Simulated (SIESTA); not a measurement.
# A series of single points on Y

System: Y (P6₃/mmc, 2 atoms in the cell).
Method: Kohn-Sham DFT of a periodic cell, PBE, PseudoDojo 0.4 standard, converted to PSML, no spin polarisation (SIESTA 5.4.2).

The 7 runs differ only in the geometry, by an even scaling of the cell at fixed fractional positions. The structure derives from an entry of the Crystallography Open Database.

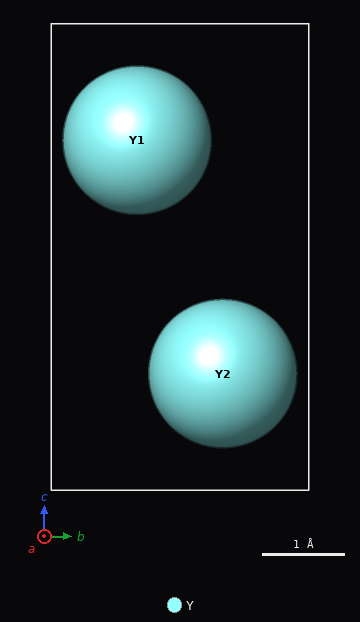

Figure 1. The structure of run 4 (spheres-only view of the cell of the calculation, along the a axis; atoms are numbered from 1 in the order of the input). An atom can appear more than once, as a periodic image.

### Input of run 4
```
SystemName                      Y
SystemLabel                     Y
NumberOfSpecies                 1
NumberOfAtoms                   2
%block ChemicalSpeciesLabel
  1  39 Y
%endblock ChemicalSpeciesLabel

LatticeConstant                 1.0 Ang
%block LatticeVectors
     3.6474000000     0.0000000000     0.0000000000
    -1.8237000000     3.1587410578     0.0000000000
     0.0000000000     0.0000000000     5.7306000000
%endblock LatticeVectors
AtomicCoordinatesFormat         Fractional
%block AtomicCoordinatesAndAtomicSpecies
     0.6666666667     0.3333333333     0.7500000000  1  Y
     0.3333333333     0.6666666667     0.2500000000  1  Y
%endblock AtomicCoordinatesAndAtomicSpecies

%block kgrid.MonkhorstPack
    8   0   0  0.0
    0   8   0  0.0
    0   0   5  0.0
%endblock kgrid.MonkhorstPack
XC.Functional                   GGA
XC.Authors                      PBE
PAO.BasisSize                   DZP
PAO.EnergyShift                 0.003 Ry
Mesh.Cutoff                     800 Ry
OccupationFunction              FD
ElectronicTemperature           0.05 eV
MaxSCFIterations                120
SCF.MustConverge                false
SCF.Mixer.Method                Pulay
SCF.Mixer.Weight                0.25
SCF.Mixer.History               8
SCF.DM.Tolerance                5.0e-05
SCF.H.Tolerance                 1.0e-03 eV
WriteForces                     true
Charge.Mulliken                 end
%block PAO.Basis
  Y 5
  n=4 0 2
    3.677 0.000
  n=5 0 2
    9.467 0.000
  n=4 1 2
    4.308 0.000
  n=5 1 1
    9.467
  n=4 2 2
    8.361 0.000
%endblock PAO.Basis
```

Command:
```bash
siesta < Y.fdf > Y.out 2>&1
```

Lattice vectors (Å) and fractional positions of run 4:
```
   3.647400    0.000000    0.000000
  -1.823700    3.158741    0.000000
   0.000000    0.000000    5.730600
Y   0.666667  0.333333  0.750000
Y   0.333333  0.666667  0.250000
```

Run 3 differs from it as follows:
```diff
-     3.6474000000     0.0000000000     0.0000000000
-    -1.8237000000     3.1587410578     0.0000000000
-     0.0000000000     0.0000000000     5.7306000000
+     3.6229200678     0.0000000000     0.0000000000
+    -1.8114600339     3.1375408146     0.0000000000
+     0.0000000000     0.0000000000     5.6921384384
```

### Results, with one run withheld

| run | volume per atom (Å³) | free energy per atom, from the lowest run given (meV) | pressure (GPa) |
| --- | --- | --- | --- |
| 1 | 31.031 | 16.37 | 2.74 |
| 2 | 31.691 | 7.12 | 1.77 |
| 3 | 32.351 | ? | ? |
| 4 | 33.012 | 0.00 | 0.01 |
| 5 | 33.672 | 1.62 | −0.78 |
| 6 | 34.332 | 6.36 | −1.51 |
| 7 | 34.992 | 13.99 | −2.18 |

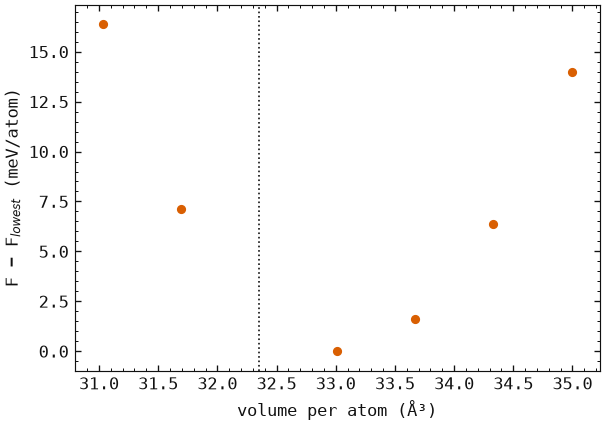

Figure 2. Free energy per atom of the runs given; the dotted line marks run 3.

Fit the runs given and predict run 3.

A cubic polynomial in V^(−2/3) (the Birch–Murnaghan form), fitted to the 6 runs given, misses them by under 0.01 meV per atom. With x = V^(−2/3) − 0.09706 Å⁻², it reads F = 0.014964 − 211.87 x + 1.003e+06 x² − 6.8045e+06 x³ (meV per atom). At run 3 it gives 1.75 meV per atom, and the run itself gives 1.75. The slope of the fit gives a pressure −dF/dV of 0.85 GPa there, and the run prints 0.86 GPa. The fit has its minimum at 33.016 Å³ per atom, where V d²F/dV² gives 40.8 GPa. Cell shape and fractional positions are held, so this is the stiffness under even scaling; the relaxed bulk modulus wasn't computed.

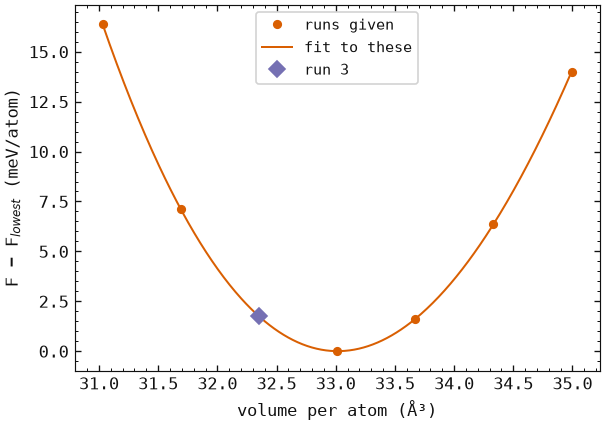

Figure 3. The fit and the withheld run.

### Some lines of the output (run 3)
```
[...]
outcell: Cell volume (Ang**3)        :     64.7029
stepf: Fermi-Dirac step function
siesta: Etot    =     -2219.849520
siesta: FreeEng =     -2219.888570
        iscf     Eharris(eV)        E_KS(eV)     FreeEng(eV)     dDmax    Ef(eV) dHmax(eV)
siesta: E_KS(eV) =            -2219.9627
siesta: E_KS - E_eggbox =     -2219.9627
siesta: Etot    =     -2219.962744
siesta: FreeEng =     -2220.002320
siesta:         Fermi =      -5.563082
siesta: Cell volume =         64.702877 Ang**3
    Orbital volume contribution        =           4.531965 eV
```

Notes: Points of doubt noted for this run: mulliken charges of long orbitals. With a small basis of atomic orbitals these values can differ much from converged plane-wave results.

Cost: 7 timed runs behind this (PBE single point; inputs of 2 atoms) took 54 to 63 s of wall time each (median 57 s), on one thread of Arm Neoverse V2. Launch command of the longest: `siesta Y.fdf > Y.out 2>&1`. The hosts were shared with other jobs.
